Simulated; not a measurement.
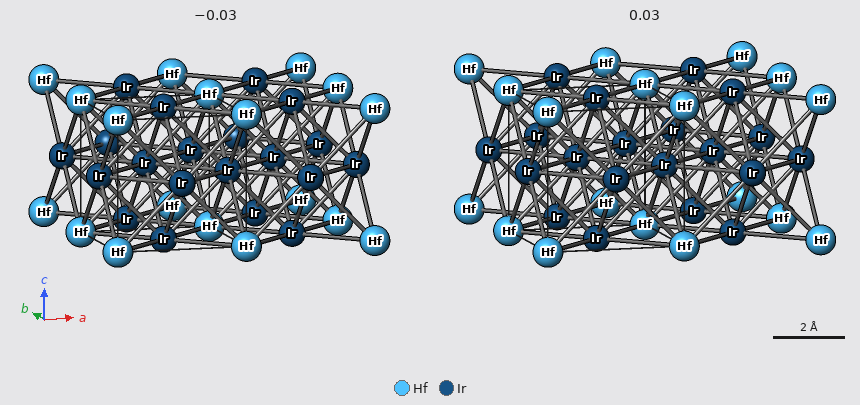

Solid HfIr3 (set up in Pm-3m), under equal strain along all axes (cell held, atoms fixed by symmetry), with energies (extrapolated to zero smearing) counted from the relaxed crystal, which is the row at zero. The picture shows the first and the last member. Style: ball-and-stick. Shown: the cell of the calculation, repeated 2 × 2 × 1 with one cell outlined, slightly off an axis.

Computed with an electronic-structure code: DFT PBEsol, scalar-relativistic, plane waves, PAW. (plane-wave cutoff 420 eV; k-point mesh 14 × 14 × 14; occupations gaussian; smearing width 0.1 eV; no spin polarisation)

| strain | energy (meV/atom) | a (Å) |
| --- | --- | --- |
| −0.03 | 130.21 | 3.806 |
| −0.02 | 55.54 | 3.845 |
| −0.01 | 13.26 | 3.884 |
| 0.0 | 0.00 | 3.924 |
| 0.01 | ? | ? |
| 0.02 | 48.58 | 4.002 |
| 0.03 | 105.10 | 4.041 |

> One row is withheld. What does the calculation give there?

A parabola through three neighbouring rows (0.0, 0.02, 0.03) gives, with Lagrange weights, (0.3333)(0.00) + (1.0000)(48.58) + (−0.3333)(105.10) = 13.55 meV/atom. The calculation gives 12.70 meV/atom (a = 3.963 Å). The estimate is 0.85 meV/atom too high. From the first member to the last: Hf–Ir 2.691 → 2.858 Å, Ir–Ir 2.691 → 2.858 Å.

The whole series:

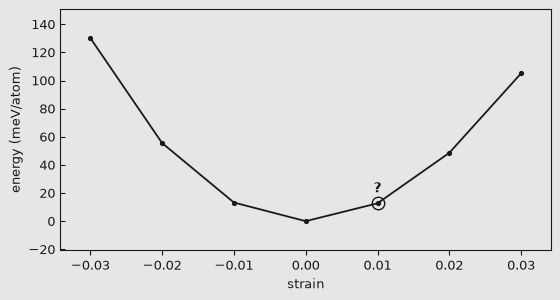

Each member starts from this one structure; whether another phase lies lower wasn't checked.

Run times: 7 of the runs behind this (PBEsol single point; inputs of 4 atoms) needed 9.4 to 14 s of wall time each (median 9.6 s), on one thread of Intel Xeon Platinum 8488C (Sapphire Rapids). Launch command: `dft run input.yaml --threads 1 --pin off --max-ram 2560MiB --backend cpu --events-out ev --progress --plain --runs-dir out`. The hosts were shared with other jobs. The program was a development build.
